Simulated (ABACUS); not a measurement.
**Geometry relaxation, with input and output: Mo (part 2 of 2)**

Mo (Im-3m, 1 atom in the cell); Kohn-Sham DFT of a periodic cell, M06-L, SG15 ONCV 1.2 PBE, no spin polarisation (ABACUS 3.10.1); cutoff 1278.93 eV, 8×8×8 k-mesh, fermi-dirac of 0.05 eV. The structure derives from a Materials Project entry.

Geometry of the input (Å; fractional positions):
```
-1.5838  1.5838  1.5838
1.5838  -1.5838  1.5838
1.5838  1.5838  -1.5838
Mo 0.0000  0.0000  0.0000
```

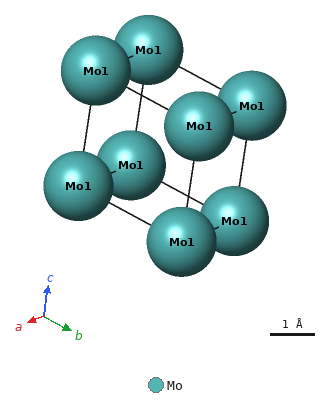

**Figure 1.** The geometry at step 1 of the log (spheres-only view of the cell of the calculation, seen slightly off an axis; atoms are numbered from 1 in the order of the input).

Output, continued
```
----------------------------------------------------------
     Energy           Rydberg                 eV
----------------------------------------------------------
 E_KohnSham     -137.2044810638      -1866.7627336008
 E_Harris       -137.2285226832      -1867.0898366132
 E_Fermi        1.5333294015         20.8620167719
----------------------------------------------------------

 PW ALGORITHM --------------- ION=   1  ELEC=   5--------------------------------

 Density error is 2.19802193731e-05
                          Error Threshold = 2.26135391387e-07
----------------------------------------------------------
     Energy           Rydberg                 eV
----------------------------------------------------------
 E_KohnSham     -137.2045128324      -1866.7631658349
 E_Harris       -137.2348973521      -1867.1765684336
 E_Fermi        1.5325804999         20.8518274418
----------------------------------------------------------

 PW ALGORITHM --------------- ION=   1  ELEC=   6--------------------------------

 Density error is 7.11662702502e-07
                          Error Threshold = 1.57001566951e-07
----------------------------------------------------------
     Energy           Rydberg                 eV
----------------------------------------------------------
 E_KohnSham     -137.2045183175      -1866.7632404636
 E_Harris       -137.2101536774      -1866.8399134682
 E_Fermi        1.5319796000         20.8436517804
----------------------------------------------------------

 PW ALGORITHM --------------- ION=   1  ELEC=   7--------------------------------

 Density error is 2.74536351486e-07
                          Error Threshold = 5.08330501787e-09
----------------------------------------------------------
     Energy           Rydberg                 eV
----------------------------------------------------------
 E_KohnSham     -137.2045180455      -1866.7632367631
 E_Harris       -137.2080944023      -1866.8118955937
 E_Fermi        1.5319715792         20.8435426509
----------------------------------------------------------

 PW ALGORITHM --------------- ION=   1  ELEC=   8--------------------------------

 Density error is 7.30688185669e-10
                          Error Threshold = 1.96097393919e-09
----------------------------------------------------------
     Energy           Rydberg                 eV
----------------------------------------------------------
 E_KohnSham     -137.2045181628      -1866.7632383586
 E_KS(sigma->0) -137.2042962888      -1866.7602196083
 E_Harris       -137.2044690395      -1866.7625700021
 E_band         -5.0516303023        -68.7309563008
 E_one_elec     -20.8139039691       -283.1876916052
 E_Hartree      18.4697868967        251.2943426411
 E_xc           -15.6989063057       -213.5945781250
 E_Ewald        -119.1610510368      -1621.2692737689
 E_entropy(-TS) -0.0004437480        -0.0060375006
 E_descf        0.0000000000         0.0000000000
 E_exx          0.0000000000         0.0000000000
 E_Fermi        1.5318798212         20.8422942198
----------------------------------------------------------

 charge density convergence is achieved
 final etot is -1866.7632384 eV
 EFERMI = 20.84229422 eV

 STATE ENERGY(eV) AND OCCUPATIONS    NSPIN == 1
[... levels at 8 further k points ...]

------------------------------------------------------------------------------------------
 TOTAL-FORCE (eV/Angstrom)
------------------------------------------------------------------------------------------
                       Mo1         0.0000000000         0.0000000000         0.0000000000
------------------------------------------------------------------------------------------

----------------------------------------------------------------
 TOTAL-STRESS (KBAR)
----------------------------------------------------------------
       -16.7200105349        -0.0000000000        -0.0000000000
        -0.0000000000       -16.7200105349         0.0000000000
        -0.0000000000         0.0000000000       -16.7200105349
----------------------------------------------------------------
 TOTAL-PRESSURE: -16.720011 KBAR

 Largest gradient in force is 0.000000 eV/A.
 Threshold is 0.005000 eV/A.

 Largest gradient in stress is 16.720011 kbar.
 Threshold is 0.200000 kbar.

 Relaxation is not converged yet!
DIRECT COORDINATES
    atom                   x                   y                   z     mag                  vx                  vy                  vz
taud_Mo1            0.0000000000        0.0000000000        0.0000000000  0.0000        0.0000000000        0.0000000000        0.0000000000

                          Volume (Bohr^3) = 104.596298
                             Volume (A^3) = 15.499554

 Lattice vectors: (Cartesian coordinate: in unit of a_0)
            -1.570676           +1.570676           +1.570676
            +1.570676           -1.570676           +1.570676
            +1.570676           +1.570676           -1.570676
 Reciprocal vectors: (Cartesian coordinate: in unit of 2 pi/a_0)
            +0.000000           +0.318334           +0.318334
            +0.318334           +0.000000           +0.318334
            +0.318334           +0.318334           +0.000000

 -------------------------------------------
 STEP OF RELAXATION : 2
 -------------------------------------------

[... set-up of the moved cell ...]

 PW ALGORITHM --------------- ION=   2  ELEC=   1--------------------------------
 Notice: Threshold on eigenvalues was too large.
 hsover_error=0.140000 > DRHO=0.000082
 Origin diag ethr = 0.010000
 New diag ethr = 0.000001

 Density error is 0.000022384487
                          Error Threshold = 0.000000584091
----------------------------------------------------------
     Energy           Rydberg                 eV
----------------------------------------------------------
 E_KohnSham     -137.2040488978      -1866.7568536807
 E_Harris       -137.1464548528      -1865.9732464983
 E_Fermi        1.5759892241         21.4424334343
----------------------------------------------------------

[... 3 further cycles ...]
 PW ALGORITHM --------------- ION=   2  ELEC=   5--------------------------------

 Density error is 0.000000004797
                          Error Threshold = 0.000000000315
----------------------------------------------------------
     Energy           Rydberg                 eV
----------------------------------------------------------
 E_KohnSham     -137.2042215406      -1866.7592026068
 E_KS(sigma->0) -137.2039928859      -1866.7560915998
 E_Harris       -137.2036462967      -1866.7513760114
 E_band         -4.4387442948        -60.3922143736
 E_one_elec     -19.4144853548       -264.1476245629
 E_Hartree      18.0996797891        246.2587771066
 E_xc           -15.7315510096       -214.0387321082
 E_Ewald        -120.1574076559      -1634.8254010284
 E_entropy(-TS) -0.0004573094        -0.0062220139
 E_descf        0.0000000000         0.0000000000
 E_exx          0.0000000000         0.0000000000
 E_Fermi        1.5774717314         21.4626039805
----------------------------------------------------------

 charge density convergence is achieved
 final etot is -1866.75920260677 eV
 EFERMI = 21.46260398046 eV

 STATE ENERGY(eV) AND OCCUPATIONS    NSPIN == 1
[... levels at 8 further k points ...]

------------------------------------------------------------------------------------------
 TOTAL-FORCE (eV/Angstrom)
------------------------------------------------------------------------------------------
                       Mo1         0.0000000000         0.0000000000         0.0000000000
------------------------------------------------------------------------------------------

----------------------------------------------------------------
 TOTAL-STRESS (KBAR)
----------------------------------------------------------------
        50.8165867154        -0.0000000000         0.0000000000
         0.0000000000        50.8165867154         0.0000000000
        -0.0000000000         0.0000000000        50.8165867154
----------------------------------------------------------------
 TOTAL-PRESSURE: 50.816587 KBAR

 Largest gradient in force is 0.000000 eV/A.
 Threshold is 0.005000 eV/A.

 Largest gradient in stress is 50.816587 kbar.
 Threshold is 0.200000 kbar.

 Relaxation is not converged yet!
DIRECT COORDINATES
    atom                   x                   y                   z     mag                  vx                  vy                  vz
taud_Mo1            0.0000000000        0.0000000000        0.0000000000  0.0000        0.0000000000        0.0000000000        0.0000000000

                          Volume (Bohr^3) = 106.567503
                             Volume (A^3) = 15.791656

 Lattice vectors: (Cartesian coordinate: in unit of a_0)
            -1.580481           +1.580481           +1.580481
            +1.580481           -1.580481           +1.580481
            +1.580481           +1.580481           -1.580481
 Reciprocal vectors: (Cartesian coordinate: in unit of 2 pi/a_0)
            +0.000000           +0.316359           +0.316359
            +0.316359           +0.000000           +0.316359
            +0.316359           +0.316359           +0.000000

 -------------------------------------------
 STEP OF RELAXATION : 3
 -------------------------------------------

[... set-up of the moved cell ...]

 PW ALGORITHM --------------- ION=   3  ELEC=   1--------------------------------
 Notice: Threshold on eigenvalues was too large.
 hsover_error=0.140000 > DRHO=0.000137
 Origin diag ethr = 0.010000
 New diag ethr = 0.000001

 Density error is 0.000073094238
                          Error Threshold = 0.000000979984
----------------------------------------------------------
     Energy           Rydberg                 eV
----------------------------------------------------------
 E_KohnSham     -137.2044441152      -1866.7622308898
 E_Harris       -137.2786881653      -1867.7723730139
 E_Fermi        1.5453057052         21.0249627421
----------------------------------------------------------

[... 3 further cycles ...]
 PW ALGORITHM --------------- ION=   3  ELEC=   5--------------------------------

 Density error is 0.000000001178
                          Error Threshold = 0.000000000279
----------------------------------------------------------
     Energy           Rydberg                 eV
----------------------------------------------------------
 E_KohnSham     -137.2045568675      -1866.7637649632
 E_KS(sigma->0) -137.2043332744      -1866.7607228235
 E_Harris       -137.2045675928      -1866.7639108880
 E_band         -4.8975484028        -66.6345645085
 E_one_elec     -20.4612252721       -278.3892517618
 E_Hartree      18.3761332173        250.0201189627
 E_xc           -15.7070856449       -213.7058637452
 E_Ewald        -119.4119319817      -1624.6826841394
 E_entropy(-TS) -0.0004471861        -0.0060842796
 E_descf        0.0000000000         0.0000000000
 E_exx          0.0000000000         0.0000000000
 E_Fermi        1.5433363850         20.9981687669
----------------------------------------------------------

 charge density convergence is achieved
 final etot is -1866.76376496323 eV
 EFERMI = 20.99816876689 eV

 STATE ENERGY(eV) AND OCCUPATIONS    NSPIN == 1
 1/8 kpoint (Cartesian) = 0.00000 0.00000 0.00000 (1601 pws)
       1     -42.308180       0.003906
       2     -14.735578       0.003906
       3     -14.735578       0.003906
       4     -14.735578       0.003906
       5      13.935107       0.003906
       6      19.794706       0.003906
       7      19.794706       0.003906
       8      19.794706       0.003906
       9      22.807497       0.000000
      10      22.807497       0.000000
      11      36.098846       0.000000

 2/8 kpoint (Cartesian) = 0.03954 -0.03954 0.00000 (1633 pws)
       1     -42.273795       0.046875
       2     -14.937278       0.046875
       3     -14.798962       0.046875
       4     -14.736714       0.046875
       5      14.582463       0.046875
       6      19.427329       0.046875
       7      19.696608       0.046875
       8      20.432261       0.046874
       9      22.376072       0.000000
      10      22.823463       0.000000
      11      36.487798       0.000000

 3/8 kpoint (Cartesian) = 0.07909 -0.07909 0.00000 (1633 pws)
       1     -42.189835       0.046875
       2     -15.407520       0.046875
       3     -14.949020       0.046875
       4     -14.739214       0.046875
       5      15.876052       0.046875
       6      18.650352       0.046875
       7      19.553816       0.046875
       8      22.195764       0.000000
       9      22.281047       0.000000
      10      22.958606       0.000000
      11      36.001011       0.000000

 4/8 kpoint (Cartesian) = 0.11863 -0.11863 0.00000 (1639 pws)
       1     -42.104645       0.046875
       2     -15.857336       0.046875
       3     -15.095310       0.046875
       4     -14.741964       0.046875
       5      16.034267       0.046875
       6      17.985299       0.046875
       7      21.066136       0.009579
       8      22.765473       0.000000
       9      23.253449       0.000000
      10      24.507396       0.000000
      11      34.088425       0.000000

 5/8 kpoint (Cartesian) = 0.15818 0.15818 0.31636 (1638 pws)
       1     -42.068976       0.023438
       2     -16.038280       0.023438
       3     -15.154872       0.023438
       4     -14.743183       0.023438
       5      15.814023       0.023438
       6      17.734403       0.023438
       7      22.627174       0.000000
       8      22.837477       0.000000
       9      23.437548       0.000000
      10      25.797131       0.000000
      11      32.795388       0.000000

 6/8 kpoint (Cartesian) = 0.07909 -0.03954 -0.03954 (1644 pws)
       1     -42.214578       0.093750
       2     -15.259242       0.093750
       3     -14.874121       0.093750
       4     -14.784056       0.093750
       5      15.656516       0.093750
       6      19.056613       0.093750
       7      19.121973       0.093750
       8      21.814970       0.000000
       9      21.958764       0.000000
      10      23.091263       0.000000
      11      37.118376       0.000000

[... levels at 2 further k points ...]

------------------------------------------------------------------------------------------
 TOTAL-FORCE (eV/Angstrom)
------------------------------------------------------------------------------------------
                       Mo1         0.0000000000         0.0000000000         0.0000000000
------------------------------------------------------------------------------------------

----------------------------------------------------------------
 TOTAL-STRESS (KBAR)
----------------------------------------------------------------
        -0.0644505065        -0.0000000000        -0.0000000000
        -0.0000000000        -0.0644505065        -0.0000000000
         0.0000000000        -0.0000000000        -0.0644505065
----------------------------------------------------------------
 TOTAL-PRESSURE: -0.064451 KBAR

 Largest gradient in force is 0.000000 eV/A.
 Threshold is 0.005000 eV/A.

 Largest gradient in stress is 0.064451 kbar.
 Threshold is 0.200000 kbar.

 Relaxation is converged!

 --------------------------------------------
 !FINAL_ETOT_IS -1866.7637649632333705 eV
 --------------------------------------------
```

Trajectory as extended XYZ (Å, eV, eV/Å), 3 frames, from step=0 to step=2
```
1
Lattice="-1.5838 1.5838 1.5838 1.5838 -1.5838 1.5838 1.5838 1.5838 -1.5838" Properties=species:S:1:pos:R:3:forces:R:3 step=0 energy=-1866.76324 pressure_GPa=-1.67
Mo    0.0000    0.0000    0.0000    0.0000   0.0000   0.0000
1
Lattice="-1.5707 1.5707 1.5707 1.5707 -1.5707 1.5707 1.5707 1.5707 -1.5707" Properties=species:S:1:pos:R:3:forces:R:3 step=1 energy=-1866.75920 pressure_GPa=5.08
Mo    0.0000    0.0000    0.0000    0.0000   0.0000   0.0000
1
Lattice="-1.5805 1.5805 1.5805 1.5805 -1.5805 1.5805 1.5805 1.5805 -1.5805" Properties=species:S:1:pos:R:3:forces:R:3 step=2 energy=-1866.76376 pressure_GPa=-0.01
Mo    0.0000    0.0000    0.0000    0.0000   0.0000   0.0000
```

Results in brief

```json
{"quantity": "outcome", "value": "converged"}
{"quantity": "space group (tolerance 0.01 Å)", "value": "Im-3m (229)"}
{"quantity": "electrons treated", "value": "14"}
{"quantity": "free energy", "value": "−1866.7638 eV"}
{"quantity": "Fermi energy", "value": "20.998 eV"}
{"quantity": "gap on the k-point mesh", "value": "none (metallic)"}
{"quantity": "pressure", "value": "−0.01 GPa"}
{"quantity": "final volume", "value": "15.79 Å³"}
{"quantity": "largest force (length of the vector) at the end", "value": "under 0.001 eV/Å"}
{"quantity": "final cell", "value": "a = 2.737 Å, b = 2.737 Å, c = 2.737 Å, α = 109.47°, β = 109.47°, γ = 109.47°"}
```

Hardware: 4 MPI ranks of Intel Xeon Platinum 8259CL (Skylake/Cascade Lake). The host was shared with other jobs.
